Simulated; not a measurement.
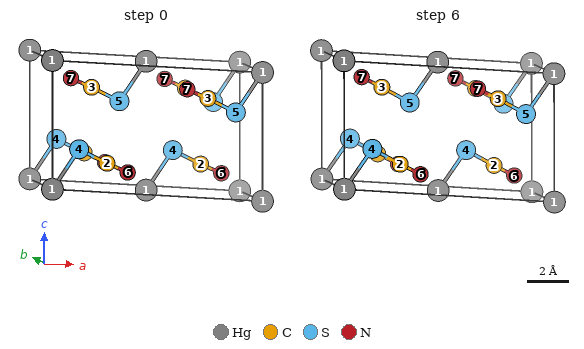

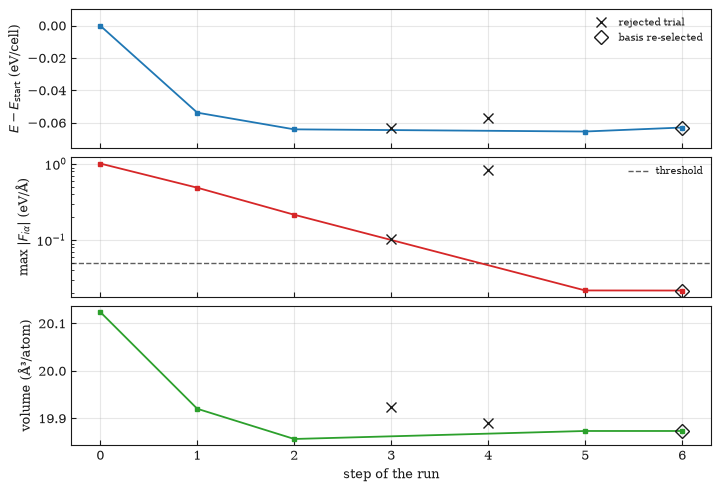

First and last geometry of a relaxation of solid HgC2S2N2 (set up in C2/m) (coarse preliminary run), with the history of the run. A ball-and-stick model of the conventional cell (2 times the calculation's cell), seen slightly off an axis. Lengths and directions refer to the drawn axes.

Theory: DFT PBE+D3(BJ), scalar-relativistic, plane waves, PAW.

The input:
```yaml
crystal:
  lattice:
    - [5.439, -2.021, 0.0]
    - [5.439, 2.021, 0.0]
    - [-0.5921680587, 0.0, 6.4076955288]
  atoms:
    - { symbol: Hg, position: [0.0, 0.0, 0.0] }
    - { symbol: C, position: [0.2597, 0.2597, 0.2261] }
    - { symbol: C, position: [0.7403, 0.7403, 0.7739] }
    - { symbol: S, position: [0.1269, 0.1269, 0.3222] }
    - { symbol: S, position: [0.8731, 0.8731, 0.6778] }
    - { symbol: "N", position: [0.358, 0.358, 0.1638] }
    - { symbol: "N", position: [0.642, 0.642, 0.8362] }
basis:
  ecutwfc: 420
kpoints:
  mp_grid: { grid: [6, 6, 4] }
hamiltonian:
  xc: pbe
  dispersion: d3bj
scf:
  occupations: { method: gaussian, width: 0.1 }
output:
  forces: true
  stress: true
  eigenvalues: true
relax:
  adjacent_minimum: "off"
  f_tol: 0.05
  max_steps: 70
  cell: { stress_tol: 0.5 }
```

Run as
```bash
dft run input.yaml --threads 2 --pin off --max-ram 5120MiB --backend cpu --events-out ev --progress --plain --runs-dir out
```

Did the run converge, and what did it change?

It converged. The largest moves relative to the cell, 0.091 Å, are those of N6 and N7. N6 goes along [1 0 −2]. By element the largest moves are N 0.091 Å, C 0.080 Å, S 0.080 Å. Hg stays in place. Cell: a 10.878 → 10.877 Å (0.0 %), b 4.042 → 4.006 Å (−0.9 %), c 6.435 → 6.417 Å (−0.3 %), β 95.3° → 95.7°. Volume −1.2 %. Near-neighbour distances that change, for instance: Hg1–S4 2.383 → 2.436 Å, C2–S4 1.623 → 1.655 Å. The space group stays C2/m (No. 12). Over 3 accepted moves (6 points after the start) the energy falls by 62.9 meV per cell of the calculation. The largest force component goes from 1 to 0.022 eV/Å. Pressure: 2.07 GPa at the start and 0.04 GPa at the end. The line search rejected the trial steps at points 3, 4 of the run, counted from 0. At 1 point the geometry stayed and the basis and grid were re-selected for the new cell (energy shift of 2.5 meV per cell of the calculation at most each time). Cost: 36 s on 2 threads of Arm Neoverse V2 (shared host), peak memory 0.53 GiB.
